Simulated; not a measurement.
Single-point calculation, with input and output: TiO$_{2}$ (part 2 of 2)

The same run, continued: TiO$_{2}$ (R3m, 12 atoms in the cell); DFT r2SCAN+U, scalar-relativistic, plane waves, PAW, Ueff = 4 eV on Ti d, spin-polarised; cutoff 500 eV, 6×6×6 k-mesh, Gaussian smearing of 0.1 eV, collinear spins. The structure derives from a Materials Project entry.

Geometry of the input (Å; fractional positions):
```
3.0108  1.7383  4.7604
-3.0108  1.7383  4.7604
0.0000  -3.4765  4.7604
Ti 0.2423  0.2423  0.2423
Ti 0.0992  0.6310  0.6310
Ti 0.6310  0.0992  0.6310
Ti 0.6310  0.6310  0.0992
O  0.3654  0.3654  0.8702
O  0.3654  0.8702  0.3654
O  0.8702  0.3654  0.3654
O  0.3823  0.3823  0.3823
O  0.8652  0.8652  0.8652
O  0.4231  0.8737  0.8737
O  0.8737  0.4231  0.8737
O  0.8737  0.8737  0.4231
```

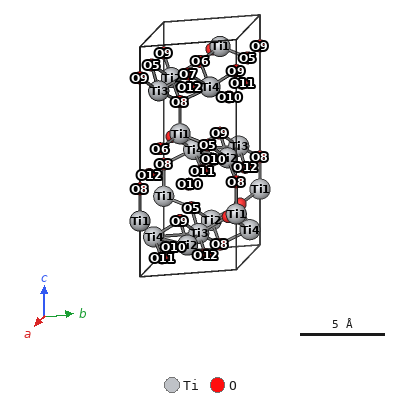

Fig. 1: The input geometry (ball-and-stick view of the cell 3 times as large as that of the calculation, set on its symmetry axes, seen slightly off an axis; atoms are numbered from 1 in the order of the input). An atom can appear more than once, as a periodic image.

The program's output, continued:
```
SCF iter   1: F=-14563.937090 eV  HF=-14569.105265 eV  |F-HF|=5.17e0  |Δ(HF+E_count)|=         —  Δρ=5.87e-2 (↑5.87e-2 ↓5.39e-2)  dr2=1.16e1  dr2_τ=5.12e-1  dr2_m=2.02e0  M=0.000 μB ∫|m|=1.731 μB  β_m=0.30  ethr=3.10e-3  ⟨swp⟩=5.3  Hψ=15332  notcnv=0
preconditioner: auto → Resta (q_TF=auto, 2.534 Å⁻¹)  ε∞=5.6  [insulator: Δε(μ)=3.068 eV  Ē_g=11.325 eV  σ=0.100 eV  W_gap=1.00  n_scr=50 (ndim 8)  ℏωp=24.3 eV  f_vac=0.027  D(μ)=0.00/eV (n_scr^D=0)  ε∞_Penn≈5.6]
spin=Collinear: Resta preconditioning applied to the charge; magnetization (m = ρ↑ − ρ↓) channel mixes plain (no charge-response kernel on spin).
SCF iter   2: F=-14568.337320 eV  HF=-14568.500405 eV  |F-HF|=1.63e-1  |Δ(HF+E_count)|=   6.05e-1  Δρ=3.66e-2 (↑3.37e-2 ↓3.66e-2)  dr2=3.49e0  dr2_τ=7.59e-2  dr2_m=9.78e-1  M=0.000 μB ∫|m|=1.801 μB  β_m=0.30  ethr=3.10e-3  ⟨swp⟩=3.0  Hψ=7325  notcnv=0  defer=425  κ⁻¹=1.0e0(r=1)
SCF iter   3: F=-14569.023084 eV  HF=-14568.923807 eV  |F-HF|=9.93e-2  |Δ(HF+E_count)|=   4.23e-1  Δρ=2.69e-2 (↑2.26e-2 ↓2.69e-2)  dr2=1.42e0  dr2_τ=3.22e-2  dr2_m=5.26e-1  M=0.000 μB ∫|m|=1.618 μB  β_m=0.30  ethr=3.10e-3  ⟨swp⟩=2.5  Hψ=5959  notcnv=0  defer=425  κ⁻¹=3.3e-2(r=2)
SCF iter   4: F=-14569.390670 eV  HF=-14569.149484 eV  |F-HF|=2.41e-1  |Δ(HF+E_count)|=   2.26e-1  Δρ=1.76e-2 (↑1.76e-2 ↓1.40e-2)  dr2=1.08e-1  dr2_τ=9.94e-3  dr2_m=3.19e-1  M=0.000 μB ∫|m|=1.308 μB  β_m=0.30  ethr=1.48e-3  ⟨swp⟩=2.5  Hψ=6040  notcnv=0  defer=425  κ⁻¹=1.7e-3(r=3)
SCF iter   5: F=-14569.451806 eV  HF=-14569.299306 eV  |F-HF|=1.53e-1  |Δ(HF+E_count)|=   1.50e-1  Δρ=1.22e-2 (↑1.17e-2 ↓1.22e-2)  dr2=4.54e-2  dr2_τ=4.58e-3  dr2_m=1.82e-1  M=0.000 μB ∫|m|=1.159 μB  β_m=0.30  ethr=1.12e-4  ⟨swp⟩=2.5  Hψ=5940  notcnv=0  defer=426  κ⁻¹=1.3e-3(r=4)
SCF iter   6: F=-14569.480840 eV  HF=-14569.385784 eV  |F-HF|=9.51e-2  |Δ(HF+E_count)|=   8.65e-2  Δρ=9.43e-3 (↑9.43e-3 ↓8.86e-3)  dr2=9.28e-3  dr2_τ=2.41e-3  dr2_m=1.12e-1  M=0.000 μB ∫|m|=0.995 μB  β_m=0.30  ethr=4.73e-5  ⟨swp⟩=2.4  Hψ=5938  notcnv=0  defer=447  κ⁻¹=5.8e-4(r=5)
SCF iter   7: F=-14569.495077 eV  HF=-14569.438220 eV  |F-HF|=5.69e-2  |Δ(HF+E_count)|=   5.24e-2  Δρ=7.50e-3 (↑6.83e-3 ↓7.50e-3)  dr2=2.99e-3  dr2_τ=1.34e-3  dr2_m=6.98e-2  M=0.000 μB ∫|m|=0.866 μB  β_m=0.30  ethr=9.66e-6  ⟨swp⟩=2.2  Hψ=5928  notcnv=0  defer=460  κ⁻¹=6.9e-5(r=6)
SCF iter   8: F=-14569.506314 eV  HF=-14569.469469 eV  |F-HF|=3.68e-2  |Δ(HF+E_count)|=   3.12e-2  Δρ=5.87e-3 (↑5.71e-3 ↓5.87e-3)  dr2=4.99e-4  dr2_τ=8.56e-4  dr2_m=4.58e-2  M=0.000 μB ∫|m|=0.750 μB  β_m=0.30  ethr=3.11e-6  ⟨swp⟩=2.0  Hψ=6446  notcnv=0  defer=466
Mixer restart at iter 8: flushing history
spin-set hold released at iteration 8 (site moments contracting): the magnetisation degrees of freedom join the quasi-Newton model from the next iteration; the mixer history was flushed
SCF iter   9: F=-14569.513620 eV  HF=-14569.489323 eV  |F-HF|=2.43e-2  |Δ(HF+E_count)|=   1.99e-2  Δρ=4.76e-3 (↑4.74e-3 ↓4.76e-3)  dr2=2.76e-4  dr2_τ=5.64e-4  dr2_m=3.08e-2  M=0.000 μB ∫|m|=0.650 μB  β_m=0.30  ethr=5.20e-7  ⟨swp⟩=2.4  Hψ=7188  notcnv=0  defer=469  κ⁻¹=1.0e0(r=1)
SCF iter  10: F=-14569.530808 eV  HF=-14569.527996 eV  |F-HF|=2.81e-3  |Δ(HF+E_count)|=   3.87e-2  Δρ=1.89e-3 (↑1.81e-3 ↓1.89e-3)  dr2=9.57e-5  dr2_τ=1.00e-4  dr2_m=4.63e-3  M=0.000 μB ∫|m|=0.262 μB  β_m=0.30  ethr=2.87e-7  ⟨swp⟩=3.8  Hψ=9130  notcnv=0  defer=477  κ⁻¹=1.7e-3(r=2)
SCF iter  11: F=-14569.532970 eV  HF=-14569.531927 eV  |F-HF|=1.04e-3  |Δ(HF+E_count)|=   3.93e-3  Δρ=1.13e-3 (↑1.13e-3 ↓1.08e-3)  dr2=3.33e-5  dr2_τ=4.73e-5  dr2_m=1.67e-3  M=0.000 μB ∫|m|=0.154 μB  β_m=0.30  ethr=9.97e-8  ⟨swp⟩=3.0  Hψ=8443  notcnv=0  defer=494  κ⁻¹=1.3e-3(r=3)
SCF iter  12: F=-14569.534063 eV  HF=-14569.533999 eV  |F-HF|=6.34e-5  |Δ(HF+E_count)|=   2.07e-3  Δρ=2.22e-4 (↑2.22e-4 ↓1.93e-4)  dr2=2.35e-5  dr2_τ=1.97e-6  dr2_m=4.37e-5  M=0.000 μB ∫|m|=0.023 μB  β_m=0.30  ethr=3.47e-8  ⟨swp⟩=4.0  Hψ=8935  notcnv=0  defer=495  κ⁻¹=6.6e-4(r=4)
SCF iter  13: F=-14569.534094 eV  HF=-14569.534062 eV  |F-HF|=3.18e-5  |Δ(HF+E_count)|=   6.25e-5  Δρ=1.40e-4 (↑1.40e-4 ↓1.38e-4)  dr2=1.03e-5  dr2_τ=6.81e-7  dr2_m=1.81e-5  M=0.000 μB ∫|m|=0.012 μB  β_m=0.30  ethr=2.45e-8  ⟨swp⟩=2.1  Hψ=5696  notcnv=0  defer=495  κ⁻¹=2.0e-4(r=5)
SCF iter  14: F=-14569.534107 eV  HF=-14569.534104 eV  |F-HF|=2.99e-6  |Δ(HF+E_count)|=   4.17e-5  Δρ=5.51e-5 (↑4.70e-5 ↓5.51e-5)  dr2=1.70e-6  dr2_τ=9.89e-8  dr2_m=2.73e-6  M=0.000 μB ∫|m|=0.005 μB  β_m=0.30  ethr=1.08e-8  ⟨swp⟩=3.0  Hψ=7588  notcnv=0  defer=494  κ⁻¹=2.3e-5(r=6)
SCF iter  15: F=-14569.534109 eV  HF=-14569.534108 eV  |F-HF|=6.50e-7  |Δ(HF+E_count)|=   4.55e-6  Δρ=2.34e-5 (↑2.34e-5 ↓2.34e-5)  dr2=2.19e-7  dr2_τ=2.08e-8  dr2_m=6.60e-7  M=0.000 μB ∫|m|=0.003 μB  β_m=0.30  ethr=1.77e-9  ⟨swp⟩=2.9  Hψ=6946  notcnv=0  defer=494  κ⁻¹=2.0e-6(r=7)
SCF iter  16: F=-14569.534109 eV  HF=-14569.534109 eV  |F-HF|=2.28e-7  |Δ(HF+E_count)|=   8.65e-7  Δρ=1.42e-5 (↑1.42e-5 ↓1.31e-5)  dr2=5.78e-8  dr2_τ=6.55e-9  dr2_m=2.30e-7  M=0.000 μB ∫|m|=0.002 μB  β_m=0.30  ethr=1.04e-10  ⟨swp⟩=12.0  Hψ=19138  notcnv=0  κ⁻¹=6.0e-7(r=8)
iter 17 did not close the SCF: its close was put off for a magnetic moment that had not settled (scf_convergence_deferred on its scf_iter line)
SCF iter  17: F=-14569.534110 eV  HF=-14569.534109 eV  |F-HF|=3.54e-8  |Δ(HF+E_count)|=   3.72e-7  Δρ=6.01e-6 (↑6.01e-6 ↓5.88e-6)  dr2=1.48e-8  dr2_τ=1.28e-9  dr2_m=3.93e-8  M=0.000 μB ∫|m|=0.001 μB  β_m=0.30  ethr=6.02e-11  ⟨swp⟩=4.8  Hψ=12518  notcnv=0  κ⁻¹=2.4e-7(r=8)
iter 18 did not close the SCF: its close was put off for a magnetic moment that had not settled (scf_convergence_deferred on its scf_iter line)
SCF iter  18: F=-14569.534110 eV  HF=-14569.534110 eV  |F-HF|=1.13e-8  |Δ(HF+E_count)|=   5.31e-8  Δρ=3.02e-6 (↑2.94e-6 ↓3.02e-6)  dr2=5.96e-9  dr2_τ=3.56e-10  dr2_m=8.06e-9  M=0.000 μB ∫|m|=0.000 μB  β_m=0.30  ethr=1.54e-11  ⟨swp⟩=2.1  Hψ=12471  notcnv=0  κ⁻¹=4.2e-6(r=8)
iter 19 did not close the SCF: its close was put off for a magnetic moment that had not settled (scf_convergence_deferred on its scf_iter line)
SCF iter  19: F=-14569.534110 eV  HF=-14569.534110 eV  |F-HF|=3.08e-9  |Δ(HF+E_count)|=   1.32e-8  Δρ=1.51e-6 (↑1.51e-6 ↓1.47e-6)  dr2=1.88e-9  dr2_τ=9.65e-11  dr2_m=1.97e-9  M=0.000 μB ∫|m|=0.000 μB  β_m=0.30  ethr=6.21e-12  ⟨swp⟩=1.6  Hψ=10313  notcnv=0  κ⁻¹=6.2e-7(r=8)
iter 20 did not close the SCF: its close was put off for a magnetic moment that had not settled (scf_convergence_deferred on its scf_iter line)
SCF iter  20: F=-14569.534110 eV  HF=-14569.534110 eV  |F-HF|=3.78e-10  |Δ(HF+E_count)|=   4.11e-9  Δρ=5.95e-7 (↑5.95e-7 ↓5.78e-7)  dr2=2.46e-10  dr2_τ=1.63e-11  dr2_m=3.66e-10  M=0.000 μB ∫|m|=0.000 μB  β_m=0.30  ethr=1.96e-12  ⟨swp⟩=1.0  Hψ=10612  notcnv=0  κ⁻¹=5.5e-6(r=8)
SCF iter  21: F=-14569.534110 eV  HF=-14569.534110 eV  |F-HF|=1.22e-10  |Δ(HF+E_count)|=  5.48e-10  Δρ=2.85e-7 (↑2.84e-7 ↓2.85e-7)  dr2=4.00e-11  dr2_τ=3.42e-12  dr2_m=8.72e-11  M=0.000 μB ∫|m|=0.000 μB  ethr=1.00e-12  ⟨swp⟩=1.0  Hψ=9667  notcnv=0
WARN: the starting moments were not kept: the SCF closed with an absolute magnetisation of 2.5e-5 μB, where they sum to 4 μB in size (4 sites). That is at most 0.1 of that sum. Measured as dr2_m measures the in/out step, that magnetisation stands 7.2e-11 eV from none, at or under the dr2_threshold of 1.0e-7 eV: it is no larger than a step whose dr2_m would equal this threshold. The system may hold no moment; this SCF shows only that its start led to no more than that. To try another start: raise the starting moments (crystal.atoms[].spin, magnetization.per_species, magnetization.initial_magnetization, or on a non-collinear deck that types none of these the spinor_matrix: blocks that start its atoms; where the total moment is fixed, keep their sum and leave initial_magnetization as it is; typed ones take the place of any that the run laid by itself, positive ones on a crystal's lanthanoids without a Hubbard term where scf.initial_density.shell_occupations: [] is typed) or, if the notice of its spin-set hold's release reads "site moments contracting" or "site moments show no strong build", lengthen the hold (scf.mixing.spin_hold: { on: { confirm: 4 } }). Each may lead to a state that holds a moment. A second SCF, from the converged charge density, with the starting moments and any scf.initial_density.shell_occupations laid on it anew, would have followed, and was not run: the deck does not ask for one (magnetization.retry_lost_moments is false, the default). To let it run, set magnetization.retry_lost_moments: true and run the deck again, where that key's refused combinations let it; where memory then withholds it, that run's warning says so.
SCF 1 converged in 21 iterations: F = -14569.534110 eV  dr2 = 4.00e-11
  greatest PAW one-centre occupation: 0.999 electrons in one spin orbital (limit 2), on the Ti atom at site 0 (counted from 0), in its partial waves of l = 0
this state was not tested for a lower state beside it, because the mixer in use, unlike msr1, does not test its closes by its own steps (another_mixer; see scf.mixing.algorithm and scf.lower_state_search)
SCF converged after 21 iterations
Magnetization: 0.0000 μB (48.0000 up, 48.0000 down)
Absolute magnetization: 0.0000 μB (∫|ρ↑−ρ↓|, with the PAW one-centre terms)
Spin contamination: 0.0000 ħ² per cell (⟨S²⟩ above its minimum at these occupations)
Per-site moments (μB) at R_I (Å): [(-1.8839780013435822e-6, 0.7521079271341496), (1.4916020823583303e-6, 0.758331713632127), (1.4916020823409786e-6, 0.758331713632127), (1.4916020823655557e-6, 0.7583317136321269), (1.3345669440497143e-6, 0.7521079271341496), (1.3345669440697183e-6, 0.7521079271341496), (1.3345669440111733e-6, 0.7521079271341496), (-1.882270053577931e-6, 0.8242208907606284), (-2.113015543665455e-6, 0.8140891704495504), (-1.260133391358772e-6, 0.7583317136321269), (-1.2601333914208372e-6, 0.7583317136321269), (-1.260133391302401e-6, 0.7583317136321271)]
Free energy (F): -14569.534110 eV
Harris-Foulkes:  -14569.534110 eV  (|F-HF|=1.22e-10)
Internal energy: -14569.534110 eV  (E = F + TS)
E sigma→0 (E₀):  -14569.534110 eV
Fermi energy:    7.755680 eV
--- Per-component energies (eV) ---
  E_band       = -1125.059531
  E_kinetic    = 2494.830021
  E_local      = -7906.288074  (includes V_loc(G=0)·N_el)
  E_nonlocal   = 382.956887
  E_hartree    = 3090.287608
  E_xc         = -963.405977
  E_vxc        = -1384.946927  (∫ρ·V_xc dr)
  E_hubbard    = 12.815838  (on-site DFT+U / exact-exchange correction)
  E_vhub       = 9.005710  (the Hubbard potential's part of the band-sum identity)
  E_paw        = -5493.274557  (= ΣΔE_a)
  E_vpaw       = -993.992650  (= ΣTr[D̂ρ^β])
  E_aug_tail   = 0.008518  (compensation charges beyond the density's cutoff)
  E_vtau       = 92.791784  (kinetic-family band-sum trace: ∫τ·v_τ [+ j·A + Jᵃ·Aᵃ] dr)
  E_ewald      = -6186.195016
  E_core_change = -1.269356  (= ΣΔE_core)
  E_smearing   = -0.000000  (= −TS)
  E_closure    = -0.000000  (closes the sum)
  Σ components = -14569.534110   (vs F -14569.534110, Δ=0.00e0)
--- Forces (eV/Å), atoms counted from 1 ---
  atom   1  Ti    -0.00000000     0.00000000    -0.10544288
  atom   2  Ti     0.00733173     0.00423298     0.05792168
  atom   3  Ti    -0.00733173     0.00423298     0.05792168
  atom   4  Ti     0.00000000    -0.00846596     0.05792168
  atom   5  O     -0.00000000     0.03566379    -0.14585391
  atom   6  O      0.03088575    -0.01783189    -0.14585391
  atom   7  O     -0.03088575    -0.01783189    -0.14585391
  atom   8  O      0.00000000    -0.00000000     0.00420595
  atom   9  O      0.00000000     0.00000000    -0.67274516
  atom  10  O      0.13011799     0.07512366     0.34592432
  atom  11  O     -0.13011799     0.07512366     0.34592432
  atom  12  O      0.00000000    -0.15024731     0.34592432
  max |Σ_I F_I| component: 5.81e-6 eV/Å
--- Stress (GPa, compression-positive) ---
       -1.832309       0.000000       0.000000
        0.000000      -1.832309       0.000000
        0.000000       0.000000      -3.663586
  P = ⅓ Tr σ = -2.4427 GPa (-24.427 kbar)
--- Band table (eV; the first three rows and the last of 64) ---
  k-point 0 ↑: bands = ["-53.5586", "-53.4939", "-53.4939", "-53.4883", "-29.1017", "-28.8500", "-28.8500", "-28.7570", "-28.7033", "-28.7033", "-28.6468", "-28.6299", "-28.6299", "-28.5023", "-28.5023", "-28.4876", "-12.8077", "-11.8235", "-11.5477", "-11.2043", "-11.2043", "-10.7158", "-10.7158", "-10.7124", "1.1478", "1.5817", "1.5817", "2.2407", "2.3205", "2.3205", "2.8353", "2.8353", "2.8554", "3.0331", "3.0704", "3.0877", "3.0877", "4.3593", "4.3593", "4.6888", "4.6888", "4.7315", "4.9076", "5.2608", "5.2608", "5.6170", "5.7516", "5.7516", "9.4013", "9.4013", "9.9313", "10.0534", "10.0534", "10.6046", "10.6311", "10.6311", "10.7940", "10.7940", "10.9907", "11.2085", "11.4903", "11.4903"]
  k-point 1 ↑: bands = ["-53.5570", "-53.4968", "-53.4942", "-53.4880", "-29.0828", "-28.8467", "-28.8361", "-28.7534", "-28.7060", "-28.7046", "-28.6549", "-28.6295", "-28.6283", "-28.5213", "-28.5088", "-28.4926", "-12.7571", "-11.8251", "-11.5466", "-11.2307", "-11.1949", "-10.7656", "-10.7239", "-10.6958", "1.2237", "1.6506", "1.6788", "2.2513", "2.3356", "2.3959", "2.6927", "2.7342", "2.8358", "2.9886", "3.0726", "3.2474", "3.2523", "4.2059", "4.3033", "4.5388", "4.6294", "4.7282", "4.9283", "5.1560", "5.2210", "5.4353", "5.7550", "5.9351", "9.4726", "9.4849", "9.9063", "10.0744", "10.0969", "10.4986", "10.6051", "10.6636", "10.7370", "10.8140", "11.0014", "11.1952", "11.4952", "11.5263"]
  k-point 2 ↑: bands = ["-53.5532", "-53.5029", "-53.4949", "-53.4878", "-29.0408", "-28.8384", "-28.8025", "-28.7457", "-28.7141", "-28.7049", "-28.6709", "-28.6336", "-28.6301", "-28.5598", "-28.5302", "-28.4959", "-12.6409", "-11.8536", "-11.5121", "-11.3081", "-11.1748", "-10.8388", "-10.7416", "-10.6870", "1.3857", "1.7876", "1.8823", "2.2534", "2.3986", "2.5298", "2.6338", "2.6811", "2.8120", "2.9238", "3.0827", "3.4445", "3.4681", "3.7998", "4.0875", "4.2203", "4.5434", "4.6102", "4.7609", "5.1455", "5.1819", "5.4039", "5.7588", "6.0680", "9.5811", "9.6662", "9.8494", "10.1818", "10.1867", "10.3427", "10.5001", "10.6765", "10.7111", "10.8285", "10.9743", "11.1554", "11.5189", "11.5884"]
  k-point 31 ↓: bands = ["-53.5568", "-53.4933", "-53.4933", "-53.4884", "-29.1035", "-28.8533", "-28.8533", "-28.7382", "-28.6964", "-28.6964", "-28.6661", "-28.6335", "-28.6335", "-28.5025", "-28.5025", "-28.4875", "-12.6749", "-11.8995", "-11.5073", "-11.2447", "-11.2447", "-10.8502", "-10.6788", "-10.6788", "1.4002", "1.7398", "1.7398", "2.3206", "2.3206", "2.5015", "2.9363", "2.9555", "2.9920", "2.9920", "3.1816", "3.1816", "3.5487", "4.0878", "4.0878", "4.3282", "4.6372", "4.6573", "4.6573", "4.8798", "4.9946", "4.9946", "5.5653", "5.5653", "9.7237", "9.7237", "9.7974", "10.1225", "10.1225", "10.5976", "10.6124", "10.6124", "10.8241", "10.8241", "10.8612", "11.3579", "11.3579", "11.4231"]
Occupation matrices written to [file]
--- Löwdin populations: 12 sites ---
  site symbol       q [e]    m [muB]
     0     Ti     10.3920    -0.0000
     1     Ti     10.4665     0.0000
     2     Ti     10.4665     0.0000
     3     Ti     10.4665     0.0000
     4      O      6.7887     0.0000
     5      O      6.7887     0.0000
     6      O      6.7887     0.0000
     7      O      6.8652    -0.0000
     8      O      6.6888    -0.0000
     9      O      6.6221    -0.0000
    10      O      6.6221    -0.0000
    11      O      6.6221    -0.0000
  spilling = 0.004394 (of n_electrons = 96.000000)
```

File populations.tsv:
```
# site	symbol	l	j	q_up	q_dn
# orbitals = lowdin
# n_electrons = 96.000000
# spilling = 0.004394
# projection_atom_Ti: [Ne] 3s2 3p6 3d2 4s2
# projection_atom_O: [He] 2s2 2p4
0	Ti	0_3S	-	0.971558	0.971558
0	Ti	0_4S	-	0.193336	0.193336
0	Ti	1_3P	-	2.988463	2.988463
0	Ti	2_3D	-	1.042624	1.042627
1	Ti	0_3S	-	0.964580	0.964580
1	Ti	0_4S	-	0.222309	0.222308
1	Ti	1_3P	-	2.992846	2.992846
1	Ti	2_3D	-	1.053539	1.053536
2	Ti	0_3S	-	0.964580	0.964580
2	Ti	0_4S	-	0.222309	0.222308
2	Ti	1_3P	-	2.992846	2.992846
2	Ti	2_3D	-	1.053539	1.053536
3	Ti	0_3S	-	0.964580	0.964580
3	Ti	0_4S	-	0.222309	0.222308
3	Ti	1_3P	-	2.992846	2.992846
3	Ti	2_3D	-	1.053539	1.053536
4	O	0_2S	-	0.891939	0.891939
4	O	1_2P	-	2.502435	2.502434
5	O	0_2S	-	0.891939	0.891939
5	O	1_2P	-	2.502435	2.502434
6	O	0_2S	-	0.891939	0.891939
6	O	1_2P	-	2.502435	2.502434
7	O	0_2S	-	0.881678	0.881678
7	O	1_2P	-	2.550910	2.550911
8	O	0_2S	-	0.896912	0.896912
8	O	1_2P	-	2.447485	2.447487
9	O	0_2S	-	0.901389	0.901389
9	O	1_2P	-	2.409668	2.409670
10	O	0_2S	-	0.901389	0.901389
10	O	1_2P	-	2.409668	2.409670
11	O	0_2S	-	0.901389	0.901389
11	O	1_2P	-	2.409668	2.409670
```

Key numbers:

| quantity | value |
| --- | --- |
| outcome | converged |
| space group (tolerance 0.01 Å) | R3m (160) |
| electrons treated | 96 |
| free energy | −14569.5341 eV |
| Fermi energy | 7.756 eV |
| gap on the k-point mesh | 3.29 eV |
| net moment of the cell | 0.00 μB |
| integrated absolute moment | 0.00 μB |
| pressure | −2.44 GPa |
| largest force (length of the vector) | 0.673 eV/Å |
| hardware | 2 threads of Intel Xeon @ 2.50GHz (Skylake/Cascade Lake), 32 GiB of memory available, shared host |
| wall time | 2.4 min (CPU time 4.6 min) |
| peak memory | 1.3 GiB |

The electronic state found may not be the lowest one. The program warns: starting moments were lost or changed; no lower state was ruled out.
